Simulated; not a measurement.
## Geometry relaxation, with input and output: HfSi2 (part 2 of 2)

The same run, continued: HfSi2 (Cmcm, 6 atoms in the cell); DFT LDA, scalar-relativistic, plane waves, PAW, no spin polarisation; cutoff 420 eV, 10×10×10 k-mesh, Gaussian smearing of 0.1 eV. The structure derives from a Materials Project entry.

Geometry of the input (Å; fractional positions):
```
1.8234  -7.2959  0.0000
1.8234  7.2959  0.0000
0.0000  0.0000  3.6486
Hf 0.8943  0.1057  0.2500
Hf 0.1057  0.8943  0.7500
Si 0.2502  0.7498  0.2500
Si 0.7498  0.2502  0.7500
Si 0.4472  0.5528  0.7500
Si 0.5528  0.4472  0.2500
```

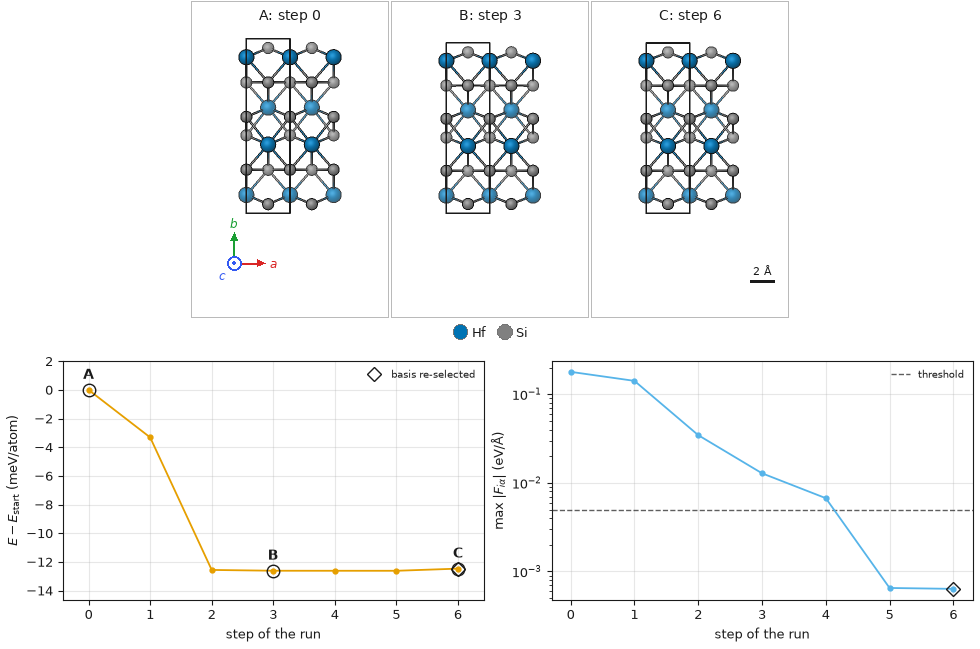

**Figure 1.** Frames of the relaxation (ball-and-stick view of the cell 2 times as large as that of the calculation, set on its symmetry axes, repeated 2 × 1 × 1, along the c axis) above the curves, on which the letters mark them (the first geometry is step 0 here and step 1 in the log).

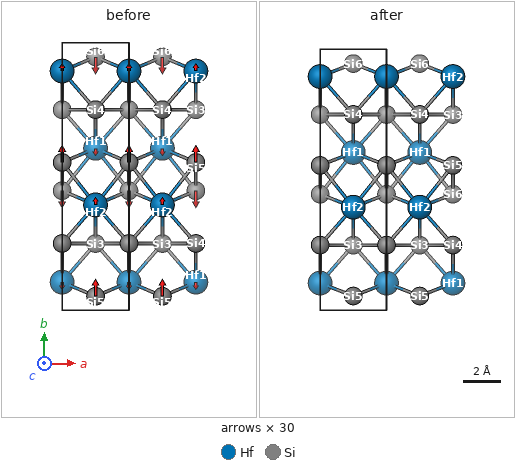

**Figure 2.** Before (left) and after (right) the relaxation, at one scale (ball-and-stick view of the cell 2 times as large as that of the calculation, set on its symmetry axes, repeated 2 × 1 × 1, along the c axis). The red arrows give the displacements (without the part carried along by the change of the cell), magnified 30 times. The largest moves relative to the cell, 0.033 Å, are those of Si5 and Si6. By element the largest moves are Si 0.033 Å, Hf 0.015 Å. Cell: a 3.647 → 3.620 Å (−0.7 %), b 14.592 → 14.242 Å (−2.4 %), c 3.649 → 3.612 Å (−1.0 %). Volume −4.1 %. Among the contacts that change: Hf1–Si5 2.692 → 2.653 Å, Hf1–Si4 2.788 → 2.748 Å, Hf1–Si6 2.946 → 2.908 Å, Hf1–Si3 2.783 → 2.747 Å. The space group stays Cmcm (No. 63). After 5 geometry steps the energy has fallen by 12.6 meV per atom. The largest force component goes from 0.18 to 0.00064 eV/Å. The pressure goes from −5.24 to −0.01 GPa. A last SCF at the same geometry on a re-selected plane-wave basis shifts the energy by +0.1 meV per atom. (Atoms are counted from 1 in the order of the input.)

```
basis re-selected at this cell: Δ(F+E_penalty+E_count) = +8.986e-4 eV, ΔP = -0.013 GPa vs the last step (what re-selecting the basis moved, of the pressure what is left beyond the Pulay correction that the steps carried, after the strain that the cell walked since its last selection, with what the two solves' SCF thresholds leave and, on support functions, any second-order correction that the steps lacked; it is no measure of the basis error at this ecutwfc). The dense FFT grid was sized anew with the basis: this SCF ran on 25×50×25 points, the steps before it on 25×54×25, so part of this shift can come from that change (see relax.cell in the input reference). This SCF's stress stands 1.93e-2 GPa from its target on what of the cell is left free (relax.cell.stress_tol is 5.00e-2 GPa) and its largest allowed force component is 6.36e-4 eV/Å (relax.f_tol is 5.00e-3 eV/Å): within both
SCF converged after 5 iterations
Free energy (F): -33392.328504 eV
Harris-Foulkes:  -33392.328504 eV  (|F-HF|=2.18e-11)
Internal energy: -33392.322149 eV  (E = F + TS)
E sigma→0 (E₀):  -33392.325326 eV
Entropy (-TS):   -0.006355 eV (-1.059 meV/atom)
Fermi energy:    16.155592 eV
--- Per-component energies (eV) ---
  E_band       = 30.620525
  E_kinetic    = 1027.294372
  E_local      = -12934.755102  (includes V_loc(G=0)·N_el)
  E_nonlocal   = -2358.113503
  E_hartree    = 6105.678610
  E_xc         = -822.890192
  E_vxc        = -733.095079  (∫ρ·V_xc dr)
  E_paw        = -15316.078815  (= ΣΔE_a)
  E_vpaw       = 2817.932895  (= ΣTr[D̂ρ^β])
  E_aug_tail   = 0.000020  (compensation charges beyond the density's cutoff)
  E_ewald      = -9098.709346
  E_core_change = 5.251808  (= ΣΔE_core)
  E_smearing   = -0.006355  (= −TS)
  E_closure    = -0.000000  (closes the sum)
  Σ components = -33392.328504   (vs F -33392.328504, Δ=0.00e0)
--- Forces (eV/Å), atoms counted from 1 ---
  atom   1  Hf    -0.00000000    -0.00063620    -0.00000000
  atom   2  Hf     0.00000000     0.00063620     0.00000000
  atom   3  Si     0.00000000    -0.00001046    -0.00000000
  atom   4  Si    -0.00000000     0.00001046     0.00000000
  atom   5  Si     0.00000000    -0.00058036    -0.00000000
  atom   6  Si    -0.00000000     0.00058036     0.00000000
  max |Σ_I F_I| component: 2.43e-17 eV/Å
--- Stress (GPa, compression-positive) ---
       -0.005169      -0.000000       0.000000
       -0.000000      -0.019298       0.000000
        0.000000       0.000000      -0.017110
  P = ⅓ Tr σ = -0.0139 GPa (-0.139 kbar)
--- Band table (eV; the first three rows and the last of 186) ---
  k-point 0: bands = ["-45.6522", "-45.6461", "-14.5261", "-14.4153", "-14.3941", "-14.3771", "-14.3704", "-14.3373", "3.1431", "4.2762", "4.2886", "4.2906", "4.2933", "4.2964", "4.2971", "4.2983", "4.3022", "4.3052", "4.3071", "4.3099", "4.3100", "4.3176", "4.3241", "5.3448", "7.3987", "12.2205", "12.8780", "12.9767", "13.1449", "13.4537", "13.6036", "13.6188", "13.6318", "16.2512", "17.3454", "17.4141", "17.8565", "18.0098", "18.2618", "18.7352", "18.7538"]
  k-point 1: bands = ["-45.6517", "-45.6458", "-14.5221", "-14.4134", "-14.3988", "-14.3932", "-14.3644", "-14.3516", "3.2714", "4.2776", "4.2878", "4.2913", "4.2939", "4.2966", "4.2969", "4.2979", "4.3034", "4.3052", "4.3058", "4.3103", "4.3115", "4.3172", "4.3224", "5.4329", "7.5438", "11.4442", "12.0808", "13.0576", "13.2103", "13.4864", "13.6274", "13.7454", "14.2484", "16.6870", "16.7624", "17.2283", "17.3896", "17.8879", "18.3436", "18.9107", "19.3544"]
  k-point 2: bands = ["-45.6503", "-45.6453", "-14.5123", "-14.4386", "-14.4084", "-14.3911", "-14.3869", "-14.3662", "3.6474", "4.2823", "4.2851", "4.2917", "4.2938", "4.2968", "4.2969", "4.2989", "4.3034", "4.3068", "4.3069", "4.3111", "4.3147", "4.3161", "4.3199", "5.6968", "7.9561", "10.1168", "10.8276", "13.1377", "13.3805", "13.5614", "13.5985", "13.9360", "14.9816", "15.9401", "16.4908", "16.9134", "17.4950", "17.6496", "18.9663", "19.0943", "19.5287"]
  k-point 185: bands = ["-45.6454", "-45.6454", "-14.5353", "-14.5353", "-14.4030", "-14.4030", "-14.3904", "-14.3904", "4.2745", "4.2745", "4.2889", "4.2889", "4.2983", "4.2983", "4.2997", "4.2997", "4.3113", "4.3113", "4.3145", "4.3145", "4.3168", "4.3168", "6.4397", "6.4397", "6.9181", "6.9181", "11.9298", "11.9298", "12.8534", "12.8534", "13.7483", "13.7483", "15.1489", "15.1489", "16.2725", "16.2725", "18.7006", "18.7006", "19.3868", "19.3868", "19.5415"]
--- Relaxed structure (6 steps of the walk, 6 accepted, 1 SCFs on fresh bases) ---
  F+E_penalty+E_count = -33392.32850418 eV   max|allowed force component| = 6.362e-4 eV/Å   (the final SCF, on the basis selected at the relaxed cell)
  cell:  # Å, volume = 93.1097 Å³
    - [1.810177022428978, -7.120853747606212, 0.0]
    - [1.810177022428978, 7.120853747606212, 0.0]
    - [0.0, 0.0, 3.6117017061972847]
  atoms:
    - { symbol: Hf, position: [0.8952981981092742, 0.10470180189072575, 0.25000000000000006] }
    - { symbol: Hf, position: [0.10470180189072575, 0.8952981981092742, 0.7500000000000002] }
    - { symbol: Si, position: [0.2501801378344882, 0.7498198621655118, 0.25000000000000006] }
    - { symbol: Si, position: [0.7498198621655118, 0.2501801378344882, 0.7500000000000002] }
    - { symbol: Si, position: [0.44488581584614106, 0.5551141841538592, 0.7500000000000002] }
    - { symbol: Si, position: [0.5551141841538592, 0.44488581584614106, 0.25000000000000006] }
```

**Trajectory as extended XYZ (Å, eV, eV/Å), 7 frames, from step=1 to step=7**
```
6
Lattice="1.8234 -7.2959 0.0000 1.8234 7.2959 0.0000 0.0000 0.0000 3.6486" Properties=species:S:1:pos:R:3:forces:R:3 step=1 energy=-33392.25372 pressure_GPa=-5.24
Hf    1.8234   -5.7530    0.9122    0.0000  -0.0050   0.0000
Hf    1.8234    5.7530    2.7365    0.0000   0.0050   0.0000
Si    1.8234    3.6449    0.9122    0.0000   0.0089   0.0000
Si    1.8234   -3.6449    2.7365    0.0000  -0.0089   0.0000
Si    1.8234    0.7709    2.7365    0.0000   0.1791   0.0000
Si    1.8234   -0.7709    0.9122    0.0000  -0.1791   0.0000
6
Lattice="1.8037 -6.9406 0.0000 1.8037 6.9406 0.0000 0.0000 0.0000 3.5923" Properties=species:S:1:pos:R:3:forces:R:3 step=2 energy=-33392.27359 pressure_GPa=5.05
Hf    1.8037   -5.4957    0.8981    0.0000  -0.1416   0.0000
Hf    1.8037    5.4957    2.6943    0.0000   0.1416   0.0000
Si    1.8037    3.4676    0.8981    0.0000  -0.0020   0.0000
Si    1.8037   -3.4676    2.6943    0.0000   0.0020   0.0000
Si    1.8037    0.7807    2.6943    0.0000   0.0457   0.0000
Si    1.8037   -0.7807    0.8981    0.0000  -0.0457   0.0000
6
Lattice="1.8103 -7.1315 0.0000 1.8103 7.1315 0.0000 0.0000 0.0000 3.6133" Properties=species:S:1:pos:R:3:forces:R:3 step=3 energy=-33392.32905 pressure_GPa=-0.25
Hf    1.8103   -5.6379    0.9033    0.0000   0.0121   0.0000
Hf    1.8103    5.6379    2.7100    0.0000  -0.0121   0.0000
Si    1.8103    3.5631    0.9033    0.0000   0.0022   0.0000
Si    1.8103   -3.5631    2.7100    0.0000  -0.0022   0.0000
Si    1.8103    0.7819    2.7100    0.0000   0.0346   0.0000
Si    1.8103   -0.7819    0.9033    0.0000  -0.0346   0.0000
6
Lattice="1.8100 -7.1221 0.0000 1.8100 7.1221 0.0000 0.0000 0.0000 3.6116" Properties=species:S:1:pos:R:3:forces:R:3 step=4 energy=-33392.32938 pressure_GPa=0.01
Hf    1.8100   -5.6304    0.9029    0.0000  -0.0039   0.0000
Hf    1.8100    5.6304    2.7087    0.0000   0.0039   0.0000
Si    1.8100    3.5585    0.9029    0.0000   0.0004   0.0000
Si    1.8100   -3.5585    2.7087    0.0000  -0.0004   0.0000
Si    1.8100    0.7837    2.7087    0.0000   0.0128   0.0000
Si    1.8100   -0.7837    0.9029    0.0000  -0.0128   0.0000
6
Lattice="1.8104 -7.1202 0.0000 1.8104 7.1202 0.0000 0.0000 0.0000 3.6117" Properties=species:S:1:pos:R:3:forces:R:3 step=5 energy=-33392.32940 pressure_GPa=-0.01
Hf    1.8104   -5.6297    0.9029    0.0000   0.0067   0.0000
Hf    1.8104    5.6297    2.7088    0.0000  -0.0067   0.0000
Si    1.8104    3.5573    0.9029    0.0000   0.0015   0.0000
Si    1.8104   -3.5573    2.7088    0.0000  -0.0015   0.0000
Si    1.8104    0.7852    2.7088    0.0000  -0.0030   0.0000
Si    1.8104   -0.7852    0.9029    0.0000   0.0030   0.0000
6
Lattice="1.8102 -7.1209 0.0000 1.8102 7.1209 0.0000 0.0000 0.0000 3.6117" Properties=species:S:1:pos:R:3:forces:R:3 step=6 energy=-33392.32940 pressure_GPa=-0.00
Hf    1.8102   -5.6297    0.9029    0.0000  -0.0006   0.0000
Hf    1.8102    5.6297    2.7088    0.0000   0.0006   0.0000
Si    1.8102    3.5579    0.9029    0.0000   0.0000   0.0000
Si    1.8102   -3.5579    2.7088    0.0000   0.0000   0.0000
Si    1.8102    0.7849    2.7088    0.0000  -0.0007   0.0000
Si    1.8102   -0.7849    0.9029    0.0000   0.0007   0.0000
6
Lattice="1.8102 -7.1209 0.0000 1.8102 7.1209 0.0000 0.0000 0.0000 3.6117" Properties=species:S:1:pos:R:3:forces:R:3 step=7 energy=-33392.32850 pressure_GPa=-0.01
Hf    1.8102   -5.6297    0.9029    0.0000  -0.0006   0.0000
Hf    1.8102    5.6297    2.7088    0.0000   0.0006   0.0000
Si    1.8102    3.5579    0.9029    0.0000   0.0000   0.0000
Si    1.8102   -3.5579    2.7088    0.0000   0.0000   0.0000
Si    1.8102    0.7849    2.7088    0.0000  -0.0006   0.0000
Si    1.8102   -0.7849    0.9029    0.0000   0.0006   0.0000
```

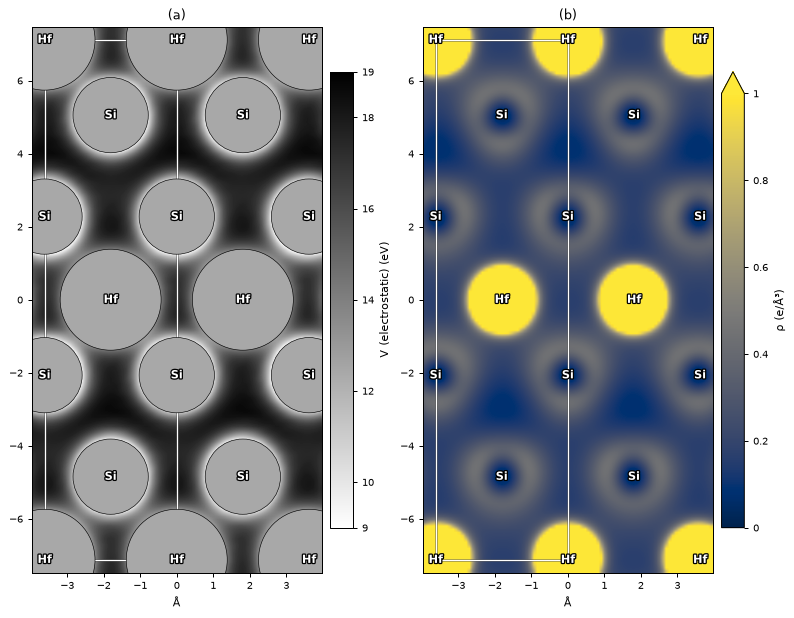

**Figure 3.** (a) electrostatic potential (local pseudopotential plus Hartree) felt by an electron; (b) valence pseudo-density on the (001) plane of the conventional cell. Grey discs, where drawn, cover atomic cores. The section cuts through Hf and Si sites. Hf–Si (2.75 Å): ρ is about 0.31 e/Å³ halfway. Hf–Si (2.91 Å): ρ is about 0.24 e/Å³ halfway. Away from the nuclei the density in this plane falls to 0.08 e/Å³ at its lowest. Outside the cores the potential energy rises away from the atoms and is highest about 1.8 Å from the nearest atoms; outside the discs it spans about 9 eV, and its zero is arbitrary. The plotted fields are those of the smooth pseudo-waves, so they aren't physical inside the PAW spheres.

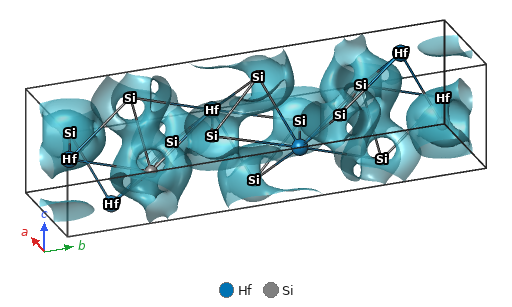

**Figure 4.** Isosurface of the ELF at 0.65 (cyan), seen at an oblique angle. Core shells and regions of very low density are left out. Sticks mark near contacts. The outline is the cell set on symmetry axes. Profiles from the grid: Si–Si (2.39 Å): the ELF peaks at about 0.70 between the atoms. Hf–Si (2.65 Å): the ELF is about 0.35 at the midpoint (a polar contact without a shared pair, in a metal).

**Summary**

| quantity | value |
| --- | --- |
| outcome | converged |
| space group (tolerance 0.01 Å) | Cmcm (63) |
| electrons treated | 68 |
| free energy | −33392.3285 eV |
| Fermi energy | 16.156 eV |
| gap on the k-point mesh | none (metallic) |
| pressure | −0.01 GPa |
| final volume | 93.11 Å³ |
| largest force (length of the vector) at the end | 0.001 eV/Å |
| final cell | a = 7.347 Å, b = 7.347 Å, c = 3.612 Å, α = 90.00°, β = 90.00°, γ = 151.47° |
| wall time | 36 s (CPU time 2.3 min) |
| peak memory | 0.85 GiB |

**Remarks**

Spin–orbit coupling is left out, which matters for Hf.

Hardware: 4 threads of AMD EPYC 9R45 (Zen 5). The host was shared, and the program was a development build.
